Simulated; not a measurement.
Mg$_{16}$TeO$_{15}$ (cell with a defect)

Input file:

```
crystal:
  lattice:
    - [4.2140464123, 4.2140464123, 4.2140464123]
    - [-4.2140464123, -4.2140464123, 4.2140464123]
    - [4.2140464123, -4.2140464123, -4.2140464123]
  atoms:
    - { symbol: Mg, position: [0.75, 0.25, 0.0] }
    - { symbol: Mg, position: [0.0, 0.0, 0.0] }
    - { symbol: Mg, position: [0.75, 0.5, 0.75] }
    - { symbol: Mg, position: [0.0, 0.25, 0.75] }
    - { symbol: Mg, position: [0.25, 0.0, 0.75] }
    - { symbol: Mg, position: [0.25, 0.75, 0.0] }
    - { symbol: Mg, position: [0.5, 0.5, 0.0] }
    - { symbol: Mg, position: [0.75, 0.0, 0.25] }
    - { symbol: Mg, position: [0.75, 0.75, 0.5] }
    - { symbol: Mg, position: [0.0, 0.5, 0.5] }
    - { symbol: Mg, position: [0.25, 0.25, 0.5] }
    - { symbol: Mg, position: [0.5, 0.0, 0.5] }
    - { symbol: Mg, position: [0.5, 0.75, 0.75] }
    - { symbol: Mg, position: [0.0, 0.75, 0.25] }
    - { symbol: Mg, position: [0.25, 0.5, 0.25] }
    - { symbol: Mg, position: [0.5, 0.25, 0.25] }
    - { symbol: Te, position: [0.5, 0.25, 0.75] }
    - { symbol: O, position: [0.75, 0.0, 0.75] }
    - { symbol: O, position: [0.5, 0.5, 0.5] }
    - { symbol: O, position: [0.75, 0.25, 0.5] }
    - { symbol: O, position: [0.0, 0.0, 0.5] }
    - { symbol: O, position: [0.0, 0.75, 0.75] }
    - { symbol: O, position: [0.25, 0.5, 0.75] }
    - { symbol: O, position: [0.5, 0.0, 0.0] }
    - { symbol: O, position: [0.5, 0.75, 0.25] }
    - { symbol: O, position: [0.75, 0.5, 0.25] }
    - { symbol: O, position: [0.0, 0.25, 0.25] }
    - { symbol: O, position: [0.25, 0.0, 0.25] }
    - { symbol: O, position: [0.25, 0.75, 0.5] }
    - { symbol: O, position: [0.75, 0.75, 0.0] }
    - { symbol: O, position: [0.0, 0.5, 0.0] }
    - { symbol: O, position: [0.25, 0.25, 0.0] }
  host:
    lattice:
      - [0.0, 2.1070232062, 2.1070232062]
      - [2.1070232062, 0.0, 2.1070232062]
      - [2.1070232062, 2.1070232062, 0.0]
    atoms:
      - { symbol: Mg, position: [0.0, 0.0, 0.0] }
      - { symbol: O, position: [0.5, 0.5, 0.5] }
basis:
  ecutwfc: 420
  xc_grid: 2
kpoints:
  mp_grid: { grid: [2, 2, 2], shift: [0.5, 0.5, 0.5] }
hamiltonian:
  xc: pbesol
scf:
  occupations: { method: gaussian, width: 0.02 }
output:
  forces: true
  stress: false
  eigenvalues: true
  charged_corrections: { defect_position: [0.5, 0.25, 0.75] }
  write_density: true
  write_potential: true
  elf: true
  volumetric_format: npy
relax:
  adjacent_minimum: "off"
  f_tol: 0.03
  max_steps: 40
```

Launched as:

```sh
dft run input.yaml --threads 8 --pin off --max-ram 16384MiB --backend cpu --events-out ev --progress --plain --runs-dir out
```

The fields are those of the run's last geometry, not of the input's.

Method: DFT PBEsol, scalar-relativistic, plane waves, PAW.

Core electrons are frozen (PAW), and the valence fields are smoothed inside the atomic spheres.

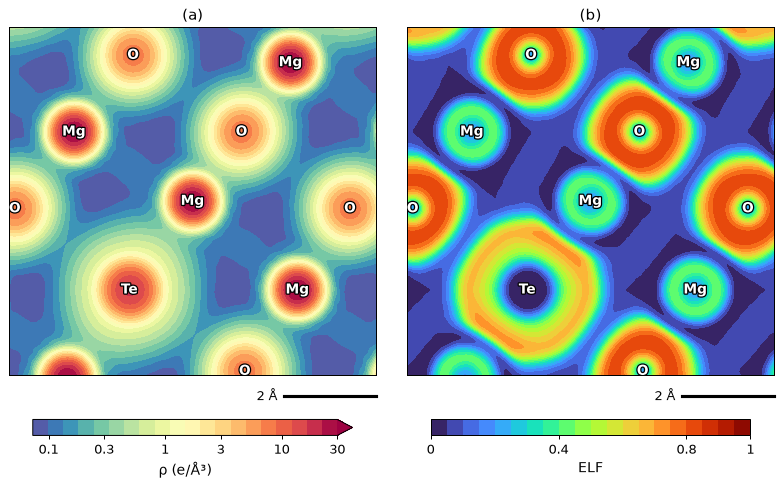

Figure 1. (a) valence electron density; (b) electron localisation function on the (001) plane of the calculation cell.

**Interpret the plot.**

Atoms in the plane: Mg, Te and O. Mg–O (1.85 Å): ρ at the midpoint is about 0.59 e/Å³; the ELF peaks at about 0.85 in the valence shell of O, 0.6 Å from its nucleus, and is about 0.35 at the midpoint: a closed-shell, largely ionic contact. Mg–Te (2.36 Å): the density is about 0.53 e/Å³ at the midpoint; the ELF is about 0.70 at the midpoint. Mg–O (2.11 Å): the density is about 0.34 e/Å³ at the midpoint; the ELF peaks at about 0.85 in the valence shell of O, 0.6 Å from its nucleus, and is about 0.30 at the midpoint: a closed-shell, largely ionic contact. Between the atoms the lowest density in this plane is 0.07 e/Å³.

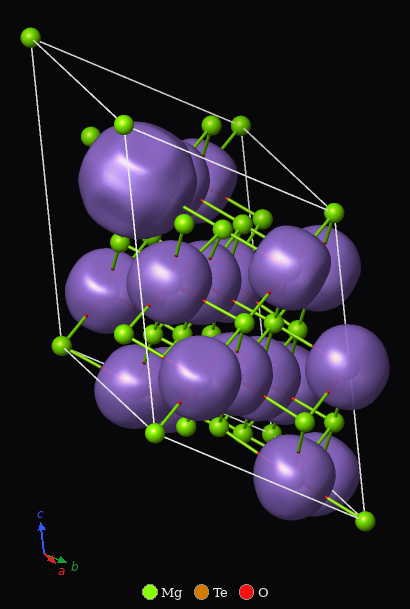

Figure 2. Isosurface of the electron localisation function at 0.6 (purple), seen slightly off an axis. Only the valence region is drawn (cores and ρ < 0.01 e/Å³ removed). Sticks mark near contacts.

**Where are the electrons localised?**

The ELF exceeds this value in 15 regions wrapped around O (the valence shell of each) and one region wrapped around Te (its valence shell), counted in one cell of 32 atoms. Regions shared between cells count once.

**Does the calculation give a band gap?**

It is gapped, with a Kohn–Sham gap of 5.1 eV on the k-point mesh (the band edges may lie off the mesh, which would make the gap smaller).

The PBEsol relaxation behind this (32 atoms in its input) needed 7.9 s on 8 threads of Arm Neoverse V1, with a peak memory of 0.8 GiB. The machine was shared, and the program was a development build.
